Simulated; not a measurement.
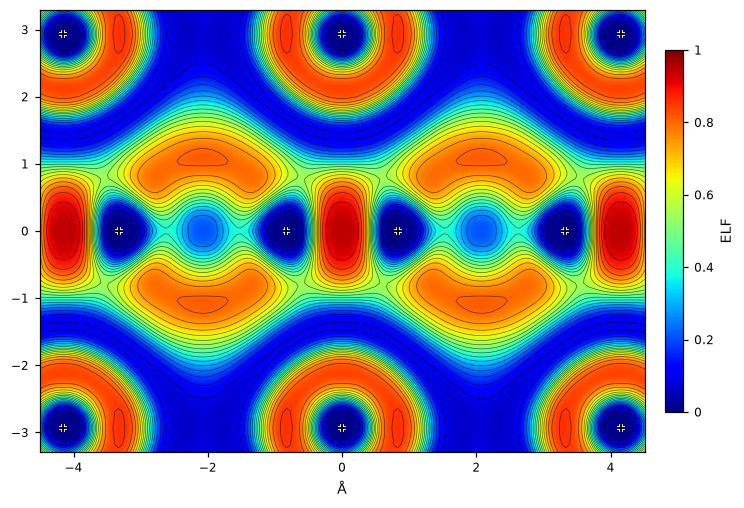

The electron localisation function on a plane through atoms (crosses mark nuclei in the plane).

Theory: DFT PBE, scalar-relativistic, plane waves, PAW.

Candidates:
A. LaSb$_{2}$, a = 6.38 Å, b = 6.26 Å, c = 18.69 Å, α = 90.00°, β = 90.00°, γ = 90.00°. Space group Cmce; a structure from a database of computed crystals, not necessarily the ambient phase.
B. Cu$_{3}$N, a = 3.83 Å, b = 3.83 Å, c = 3.83 Å, α = 90.00°, β = 90.00°, γ = 90.00°. Space group Pm-3m; computed without spin polarisation.
C. LaB$_{6}$, a = 4.15 Å, b = 4.15 Å, c = 4.15 Å, α = 90.00°, β = 90.00°, γ = 90.00°. Space group Pm-3m; computed without spin polarisation.

> Which system is this?

Candidate C: LaB$_{6}$ on the (011) plane of the conventional cell, which holds La and B. B–B (1.66 Å): the ELF peaks at about 0.95 between the atoms. La–B (3.05 Å): the ELF peaks at about 0.55 in the valence shell of B, 0.8 Å from its nucleus, and drops to about 0.10 between the two atoms: no shared electron pair shows on this line.

Wall-clock times: PBE cell relaxation (2 runs, 4 to 7 atoms), 9.7 to 19 s each on 1 to 2 threads; PBE single point (12 atoms), 1.8 min on 8 threads. They ran on various Arm Neoverse and Intel Xeon processors. The times give a sense of scale, and aren't a controlled comparison. The hosts were shared with other jobs. The program was a development build.
